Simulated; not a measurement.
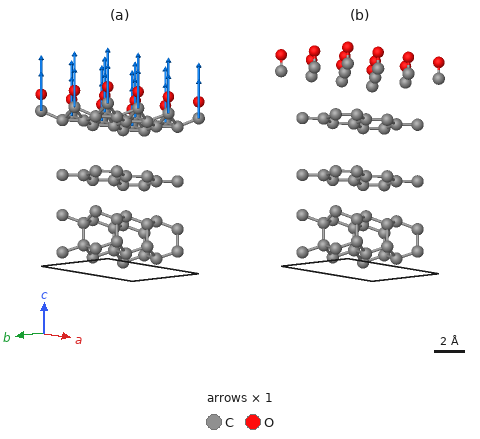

The structure of a slab of composition C9O before (left) and after (right) a constrained relaxation, at one scale. The blue arrows give the displacements, at their true length.

A ball-and-stick model of the 3 × 2 repeat of the cell, outlined in the plane, without the vacuum, seen from a free direction.

4 atoms are held fixed.

Computed with DFT PBEsol, scalar-relativistic, plane waves, PAW; settings changed.

The input:
```yaml
crystal:
  lattice:
    - [2.4988149563, 0.0, 0.0]
    - [-1.2494074781, 2.1640372315, 0.0]
    - [0.0, 0.0, 26.913868273]
  atoms:
    - { symbol: C, position: [0.3333333333, 0.6666666667, 0.3158223082] }
    - { symbol: C, position: [0.6666666667, 0.3333333333, 0.3352403554] }
    - { symbol: C, position: [0.6666666667, 0.3333333333, 0.3931214097] }
    - { symbol: C, position: [0.3333333333, 0.6666666667, 0.4125394569] }
    - { symbol: C, position: [0.3333333333, 0.6666666667, 0.5167168261] }
    - { symbol: C, position: [0.6666666667, 0.3333333333, 0.5172769455] }
    - { symbol: C, position: [0.6666666667, 0.3333333333, 0.6591257093] }
    - { symbol: C, position: [0.3333333333, 0.6666666667, 0.6591290259] }
    - { symbol: C, position: [0.0, 0.0, 0.6821654766] }
    - { symbol: O, position: [0.0, 0.0, 0.7248943771] }
basis:
  ecutwfc: 420
kpoints:
  mp_grid: { grid: [12, 12, 1] }
hamiltonian:
  xc: pbesol
scf:
  occupations: { method: gaussian, width: 0.05 }
  initial_density: { chi_scale: 0.0 }
output:
  forces: true
  eigenvalues: true
relax:
  adjacent_minimum: "off"
  f_tol: 0.03
  max_steps: 70
  constraints: [{ sites: [0, 1, 2, 3] }]
efield:
  axis: 3
  dipole_correction: true
  ramp_width: 0.04
```

Run as
```bash
dft run input.yaml --threads 2 --pin off --max-ram 5120MiB --backend cpu --events-out ev --progress --plain --runs-dir out
```

**What changed between the two?**

After 18 geometry steps the energy has fallen by 11.533 eV per cell of the calculation. Largest force component left free by the constraints: 9.4 eV/Å at the start, 0.0062 eV/Å at the end. The largest moves, 2.77 Å, are those of C9 and O10. C9 goes along the normal (+c). Largest moves by element: C 2.77 Å, O 2.75 Å. The lattice vectors keep their values. Among the contacts that change: C7–C9 1.570 → 3.556 Å, C9–O10 1.150 → 1.133 Å. Near contacts open, among them: C7–C9 (1.57 → 3.56 Å), C8–C9 (1.57 → 3.56 Å). The run may lie on a higher electronic state than the lowest, so the end point isn't shown to be the ground-state structure. Cost: 51 s on 2 threads of Intel(R) Xeon(R) 6975P-C (Granite Rapids), on a shared host, peak memory 0.44 GiB.
